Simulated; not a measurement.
# SrAs2Pd2 (I4/mmm): cell relaxations under several functionals in Python

Wanted for SrAs2Pd2 (I4/mmm): cell relaxations under several functionals.

Program: an electronic-structure code, driven from Python. The levels of theory stand in the script. These are calculated values, not measurements.

### 1 The structure

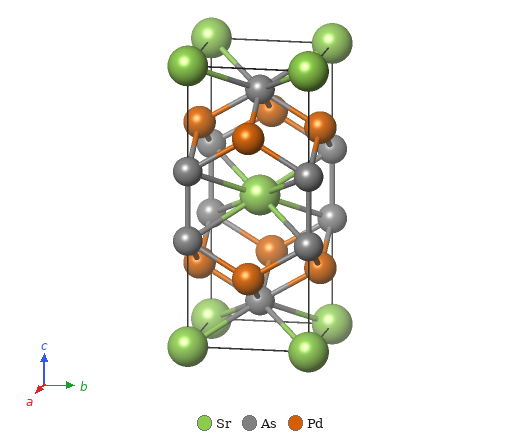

The structure that the script starts from, seen slightly off an axis (strontium green, arsenic grey, palladium orange). The cell is the conventional one. Atoms on cell faces are repeated.

No structure file is read: the coordinates are typed or built in the script.

### 2 Script

Input file sras2pd2.py:

```python
"""How the lattice of SrAs2Pd2 depends on the functional."""

import dft as az
import numpy as np

MESH = (9, 9, 9)
SMEARING = "Fermi-Dirac"

def edges_and_angles(cell):
    cell = np.asarray(cell)
    a, b, c = np.linalg.norm(cell, axis=1)
    cosines = cell[1] @ cell[2] / (b * c), cell[0] @ cell[2] / (a * c), cell[0] @ cell[1] / (a * b)
    return (a, b, c, *np.degrees(np.arccos(cosines)))

system = (
    az.Lattice.of([-2.19903, 2.19903, 5.15455], [2.19903, -2.19903, 5.15455], [2.19903, 2.19903, -5.15455])
    .atom("Sr", [0.0, 0.0, 0.0])
    .atom("As", [0.62379, 0.62379, 0.0])
    .atom("As", [0.37621, 0.37621, 0.0])
    .atom("Pd", [0.75, 0.25, 0.5])
    .atom("Pd", [0.25, 0.75, 0.5])
)

calc = (
    system.calculation()
    .kpoints(*MESH, center="gamma")
    .occupations(SMEARING)
    .relax(cell=True)
)

levels = [("pbesol", "none"), ("lda", "none"), ("blyp", "d3bj")]
print("level            a       b       c    alpha   beta  gamma  V/atom  steps")
for name, dispersion in levels:
    seen = []
    run = calc.functional(name, dispersion=dispersion).session().plan()
    done = run.execute(on_event=lambda e: seen.append(e) if e["event"] == "relax_step" else None)
    cell = done.lattice.cell_ang
    label = name if dispersion == "none" else f"{name}+{dispersion}"
    print("{:13s} {:7.4f} {:7.4f} {:7.4f} {:6.2f} {:6.2f} {:6.2f}".format(label, *edges_and_angles(cell)), f"{abs(np.linalg.det(cell)) / len(done.lattice.sites):7.3f} {len(seen):5d}")
```

### 3 What the engine is handed

The engine receives this input (first run):

```yaml
crystal:
  lattice:
    - [-2.19903, 2.19903, 5.15455]
    - [2.19903, -2.19903, 5.15455]
    - [2.19903, 2.19903, -5.15455]
  atoms:
    - { symbol: Sr, position: [0.0, 0.0, 0.0] }
    - { symbol: As, position: [0.62379, 0.62379, 0.0] }
    - { symbol: As, position: [0.37621, 0.37621, 0.0] }
    - { symbol: Pd, position: [0.75, 0.25, 0.5] }
    - { symbol: Pd, position: [0.25, 0.75, 0.5] }
kpoints:
  mp_grid:
    grid: [9, 9, 9]
    shift: [0.0, 0.0, 0.0]
hamiltonian:
  xc: pbesol
  dispersion: none
scf:
  occupations:
    method: fermi_dirac
relax:
  cell: {}
```

### 4 Launch

The run is started by

```sh
python sras2pd2.py
```

What it wrote:

```text
level            a       b       c    alpha   beta  gamma  V/atom  steps
DeckWarning: basis.ecutwfc = 420 eV, auto-derived from the records' recommended cutoffs: set by Sr (normal level)
pbesol         5.9677  5.9677  5.9677 137.21 137.21  62.12  19.386     5
lda            5.9106  5.9106  5.9106 137.21 137.21  62.12  18.834     6
blyp+d3bj      5.9830  5.9830  5.9830 137.14 137.14  62.22  19.582     5
```

(Warnings from the package without file and line.)

It took 4 min on 1 thread of Arm Neoverse V2, shared host; peak memory 0.67 GiB.

### 5 What changed from run to run

The engine's inputs for the other runs:

Run 2, against run 1:

```diff
@@ -17 +17 @@
-  xc: pbesol
+  xc: lda
```

Run 3, against run 1:

```diff
@@ -17,2 +17,2 @@
-  xc: pbesol
-  dispersion: none
+  xc: blyp
+  dispersion: d3bj
```

Lines on the test bed's own set-up are left out of the output.

### 6 What each run gave

The 3 runs, in the order started:

```csv
run,functional,dispersion,energy (eV/atom),final volume (Å³/atom),SCF cycles in all,CPU time (s)
1,pbesol,none,-5387.1163,19.39,34,76
2,lda,none,-5336.9938,18.83,41,88
3,blyp,d3bj,-5454.8774,19.58,33,74
```

Energies are free energies F = E - TS of the smeared occupations. Totals hang on method, basis and potentials, so only like runs compare.

### 7 Path of the relaxation of run 1

The steps of the relaxation:

| step | energy from step 1 (eV/cell) | largest force component (eV/Å) | pressure (GPa) | volume (Å³) |
| --- | --- | --- | --- | --- |
| 1 | 0.0000 | 0.2200 | -2.75 | 99.70 |
| 2 | -0.0245 | 0.0448 | 0.79 | 96.18 |
| 3 | -0.0262 | 0.0100 | -0.05 | 96.96 |
| 4 | -0.0262 | 0.0033 | 0.00 | 96.93 |
| 5 | -0.0258 | 0.0032 | 0.00 | 96.93 |

Step 1 is the start. Step 5 repeats the geometry before it on a plane-wave basis chosen anew for that cell, so its energy need not be comparable with the rows above.

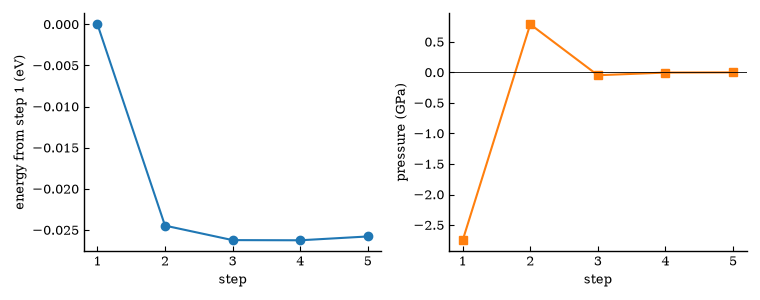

Energy and pressure along the relaxation.

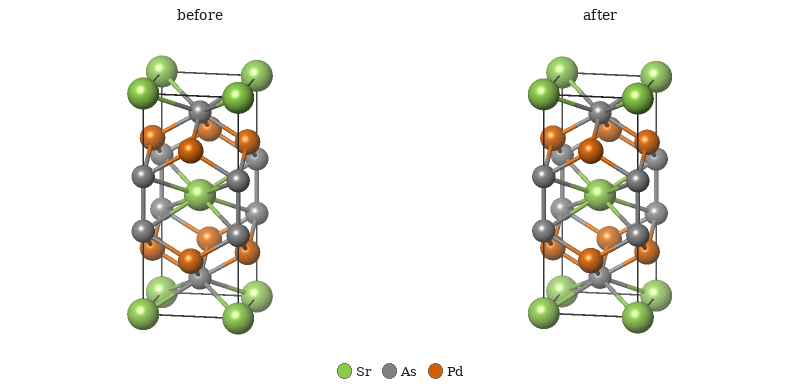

Before and after, at one scale. The change is too small to see at this scale.

Lengths and angles in the start's conventional setting:

|  | before | after | change |
| --- | --- | --- | --- |
| a (Å) | 4.398 | 4.354 | -1.0 % |
| b (Å) | 4.398 | 4.354 | -1.0 % |
| c (Å) | 10.309 | 10.224 | -0.8 % |
| volume (Å³/atom) | 19.94 | 19.39 | -2.8 % |
| shortest distance (Å) | 2.552 | 2.528 | -0.9 % |
| space group (0.01 Å) | I4/mmm | I4/mmm | same |

The run keeps the 16 symmetry operations of the start, so it could not have lowered the symmetry.

### 8 Path of the relaxation of run 3

Relaxation path:

```
step  E - E(step 1) (eV/cell)  largest force component (eV/Å)  pressure (GPa)  volume (Å³)
   1                   0.0000                          0.1990           -1.28        99.70
   2                  -0.0119                          0.0935            0.22        97.78
   3                  -0.0125                          0.0137            0.06        97.86
   4                  -0.0125                          0.0004            0.00        97.91
   5                  -0.0122                          0.0003            0.00        97.91
```

Step 1 is the start. Step 5 repeats the geometry before it on a plane-wave basis chosen anew for that cell, so its energy need not be comparable with the rows above.

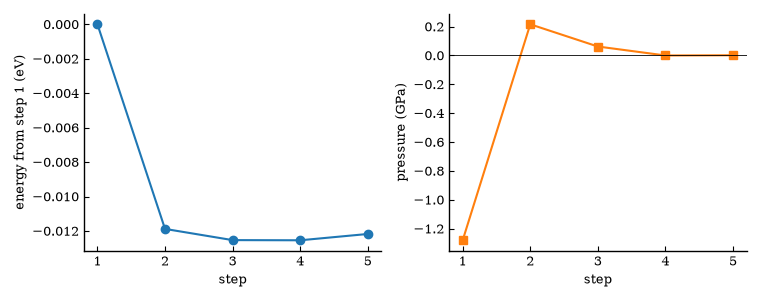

Energy and pressure along the relaxation.

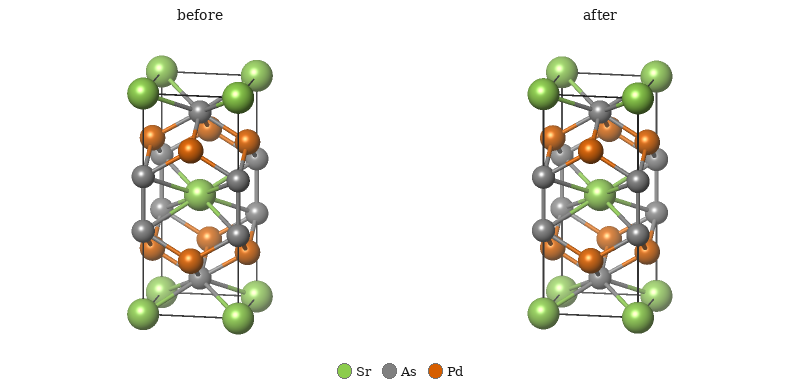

Before and after, at one scale. The change is too small to see at this scale.

Lengths and angles in the start's conventional setting:

|  | before | after | change |
| --- | --- | --- | --- |
| a (Å) | 4.398 | 4.372 | -0.6 % |
| b (Å) | 4.398 | 4.372 | -0.6 % |
| c (Å) | 10.309 | 10.245 | -0.6 % |
| volume (Å³/atom) | 19.94 | 19.58 | -1.8 % |
| shortest distance (Å) | 2.552 | 2.491 | -2.4 % |
| space group (0.01 Å) | I4/mmm | I4/mmm | same |

Forces and stress were held to the start's 16 operations: a distortion of lower symmetry was not tested.

### 9 Results

```
      quantity                                     value
 runs compared                                         3
relaxed volume  18.83 (lda) to 19.58 Å³/atom (blyp d3bj)
```

In words: From smallest to largest: LDA (18.83 Å³ an atom, -5.6 % against the start), PBEsol (19.39 Å³ an atom, -2.8 % against the start) and BLYP+D3BJ (19.58 Å³ an atom, -1.8 % against the start). The spread is 4.0 % in volume. In run 1, the volume shrank by 2.8 % over 3 moves, and the space group stayed I4/mmm. In run 3, the volume shrank by 1.8 % over 3 moves, and the space group stayed I4/mmm. Reading the output:
- BLYP and dispersion corrections can be off by several per cent in the lattices of metals, and by several GPa in the pressure at a fixed cell.
- Edges and angles that the script prints are those of the cell as typed, here a primitive one.
- The structure comes from a database of computed cells and needn't be a stable or known phase.
